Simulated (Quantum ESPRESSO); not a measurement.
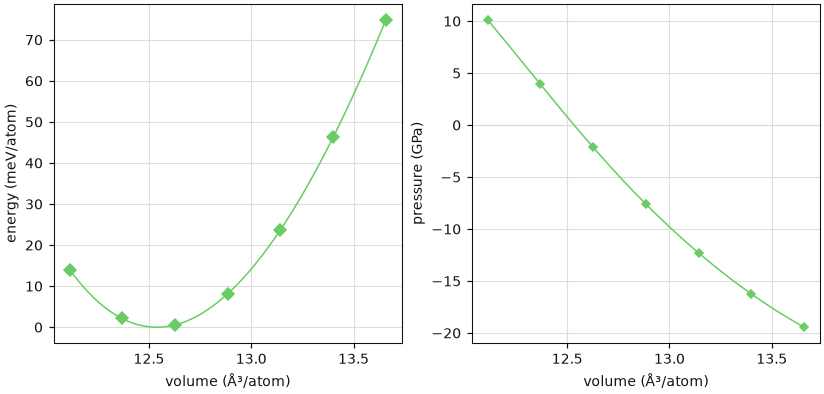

The picture above shows the energy and pressure against volume for MnIr, space group R-3m (No. 166).

Cell as given: a = 4.507 Å, b = 4.507 Å, c = 4.507 Å, α = 34.18°, β = 34.18°, γ = 34.18°; 2 atoms.

How it was computed, with Quantum ESPRESSO 7.5: plane-wave DFT, collinear spins; energies at scaled volumes of the given cell, shape and fractions fixed, counted from the fit's minimum, third-order Birch-Murnaghan fit. Level: PBEsol, collinear spin.

```json
{"setting": "k mesh", "value": "12×12×12"}
{"setting": "occupations", "value": "Fermi–Dirac"}
{"setting": "smearing width", "value": "0.05 eV"}
{"setting": "potentials", "value": "GBRV 1.5 PBEsol"}
{"setting": "wave cutoff", "value": "612.3 eV"}
{"setting": "density cutoff", "value": "4898 eV"}
```

Tabulate the plotted points.

```csv
volume (Å³/atom),energy (meV/atom),pressure (GPa)
12.11,13.97,10.13
12.37,2.26,3.91
12.63,0.50,-2.14
12.88,8.04,-7.60
13.14,23.74,-12.30
13.40,46.43,-16.24
13.66,74.85,-19.44
```

Limits of the calculation: shape and atomic fractions are frozen while scaling, which makes layered, chain and framework solids too stiff.

The PBEsol equation of state behind this (2 atoms in its input) took 31 min (wall time) on 2 MPI ranks of Arm Neoverse V2. Command: `OMP_NUM_THREADS=1 mpirun -n 2 pw.x -nk 2 -in pw.in > pw.out`. The host was shared with other jobs, which can slow a run.
